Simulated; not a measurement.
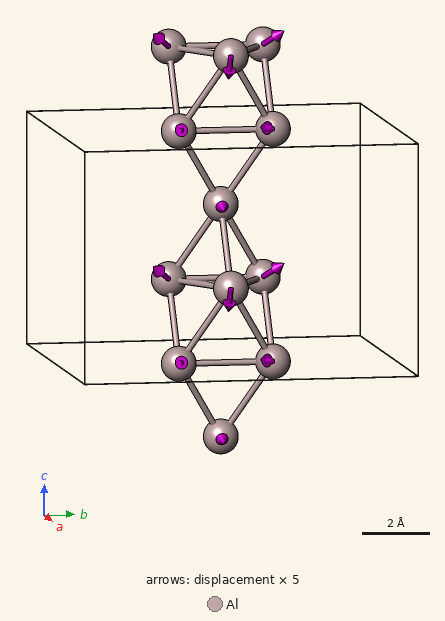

This is a relaxation of a wire of composition Al. The starting structure is drawn; purple arrows show the displacements (the part carried along by the change of the cell is left out), magnified 5 times.

The picture is a ball-and-stick view of the cell of the calculation, with the vacuum cut short, seen slightly off an axis.

Case: wire along [1 1 1], 6 atoms a period.

All numbers below come from an electronic-structure code, DFT PBE, scalar-relativistic, plane waves, PAW.

Input file:
```yaml
crystal:
  lattice:
    - [11.5, 0.0, 0.0]
    - [0.0, 12.2, 0.0]
    - [0.0, 0.0, 7.0000085784]
  atoms:
    - { symbol: Al, position: [0.4641322208, 0.5, 0.6666666667] }
    - { symbol: Al, position: [0.6076033377, 0.5, 0.3333333333] }
    - { symbol: Al, position: [0.5358677792, 0.3828794453, 1.0] }
    - { symbol: Al, position: [0.3923966623, 0.6171205547, 0.3333333333] }
    - { symbol: Al, position: [0.5358677792, 0.6171205547, 1.0] }
    - { symbol: Al, position: [0.3923966623, 0.3828794453, 0.3333333333] }
basis:
  ecutwfc: 420
kpoints:
  mp_grid: { grid: [1, 1, 8] }
hamiltonian:
  xc: pbe
scf:
  occupations: { method: gaussian, width: 0.05 }
output:
  forces: true
  stress: true
  eigenvalues: true
  populations: true
  write_density: true
  write_potential: true
  elf: true
  volumetric_format: npy
relax:
  adjacent_minimum: "off"
  f_tol: 0.02
  max_steps: 45
  cell: { fix: [a, b, alpha, beta, gamma], stress_tol: 0.03 }
```

Launched with:
```bash
dft run input.yaml --threads 4 --pin off --max-ram 11264MiB --backend cpu --events-out ev --progress --plain --runs-dir out
```

Q: What did the optimiser do to the structure, and how much energy did it gain?

A: The largest moves relative to the structure's centre, 0.18 Å, are those of Al4 and Al6. Along the periodic axis the drawn cell goes c 7.000 → 6.257 Å (−10.6 %). Some distances before and after: Al2–Al3 2.858 → 2.520 Å, Al1–Al3 2.858 → 2.590 Å, Al3–Al6 2.858 → 2.618 Å, Al4–Al6 2.858 → 3.086 Å. Bond angles that change, for instance: Al4–Al1–Al6 60.0° → 71.8°, Al3–Al1–Al6 120.0° → 111.8°, Al4–Al2–Al6 60.0° → 67.6°. After 6 accepted moves (7 points after the start) the energy has fallen by 0.950 eV per cell of the calculation. Largest force component: 0.99 eV/Å at the start, 0.0094 eV/Å at the end. The SCF was repeated once at an unchanged geometry on a basis and grid sized afresh for the cell, which shifted the energy by 1.4 meV per cell of the calculation at most.

Limits of the set-up: the k-point mesh may be coarse for a cell with partly filled bands.

Time and hardware: the PBE cell relaxation behind this (6 atoms in its input) needed 23 s on 4 threads of Arm Neoverse V2, with a peak memory of 0.91 GiB. The host was shared, and the program was a development build.
